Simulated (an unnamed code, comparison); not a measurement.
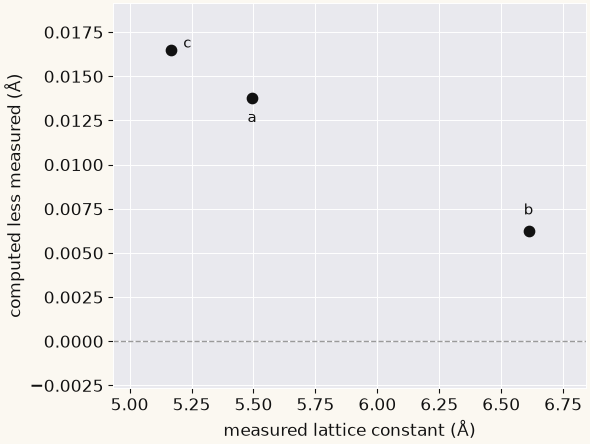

The figure shows the comparison of calculated and measured values of the lattice constant for MgGeN₂ (wurtzite-derived orthorhombic), space group Pna2_1 (No. 33). The deviations are plotted against the measured values.

Calculation (unnamed code): density functional and related methods for the ideal system with static nuclei, beside a published experiment.

method PBE+D3(BJ); wave cutoff 420 eV; k mesh 4x4x6.

The measurement: powder.

Question: How well does the calculation follow the measurement?

Answer: The mean deviation, computed less measured, is 0.012 Å and the mean absolute deviation 0.012 Å; every computed value is too high.

Question: Which value is missed most?

Answer: The largest miss is that of c: 5.182 computed against 5.166 Å measured.

Keep in mind: measured value quoted from an earlier experiment.

Notes kept with the whole set of runs made for this paper; some concern runs or levels that aren't shown here:
- Finished on this crystal but giving none of the quantities compared: PBE+SOC.

Time and hardware: 6 of the runs behind this (unnamed code; inputs of 16 atoms) needed 9.4 s to 2.5 min of wall time each (median 2 min), on 4 to 8 threads of Intel Xeon Platinum 8375C (Ice Lake) or Intel Xeon at 2.5 GHz (Skylake/Cascade Lake). The hosts were shared with other jobs. The unnamed code was a development build.
